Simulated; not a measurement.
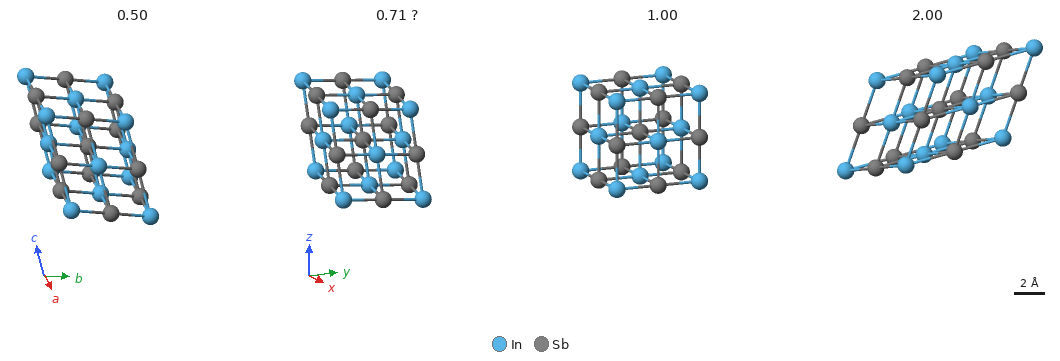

A crystal of InSb (Fm-3m): the ratio of the cell's length along [111] to its lengths across, counted as 1 for the reference, is changed at fixed volume (a trigonal path), with the atoms kept at their fractional coordinates. x, y and z are the Cartesian axes of the input. The picture is a ball-and-stick view of the conventional cell (4 times the calculation's cell), seen slightly off an axis. Lengths and directions refer to the drawn axes.

Method: DFT PBEsol, scalar-relativistic, plane waves, PAW. Set-up: plane-wave cutoff 420 eV; k-point mesh 16 × 16 × 16; occupations gaussian; smearing width 0.15 eV; no spin polarisation. Energies (free energies at the smearing named) are counted from the cell as listed in its source, which wasn't relaxed.

| axial ratio over its reference value | energy change (meV/atom) |
| --- | --- |
| 0.50 | 116.7 |
| 0.60 | 132.5 |
| 0.71 | ? |
| 0.85 | 29.6 |
| 0.93 | 4.3 |
| 1.00 | 0.0 |
| 1.08 | 4.5 |
| 1.20 | 35.1 |
| 1.41 | 133.9 |
| 1.70 | 152.7 |
| 2.00 | 132.7 |

### One row is withheld. What is its energy?

A straight line between the two neighbours gives 87.2 meV/atom. A cubic through the four nearest rows (0.50, 0.60, 0.85, 0.93) gives, with Lagrange weights, (−0.2251)(116.7) + (0.7840)(132.5) + (0.7260)(29.6) + (−0.2849)(4.3) = 97.9 meV/atom. The calculation gives 122.8 meV/atom, so the cubic is 24.9 meV/atom too low and the straight line 35.6 meV/atom too low, as the curve bends downwards here.

The whole profile:

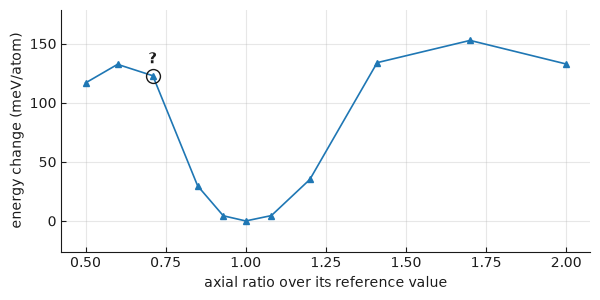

Cost: 11 of the runs behind this (PBEsol single point; inputs of 2 atoms) needed 7.6 to 35 s of wall time each (median 24 s), on one thread of Intel Xeon Platinum 8259CL (Skylake/Cascade Lake). Launch command: `dft run input.yaml --threads 1 --pin off --max-ram 2560MiB --backend cpu --events-out ev --progress --plain --runs-dir out`. The hosts were shared, and the program was a development build.
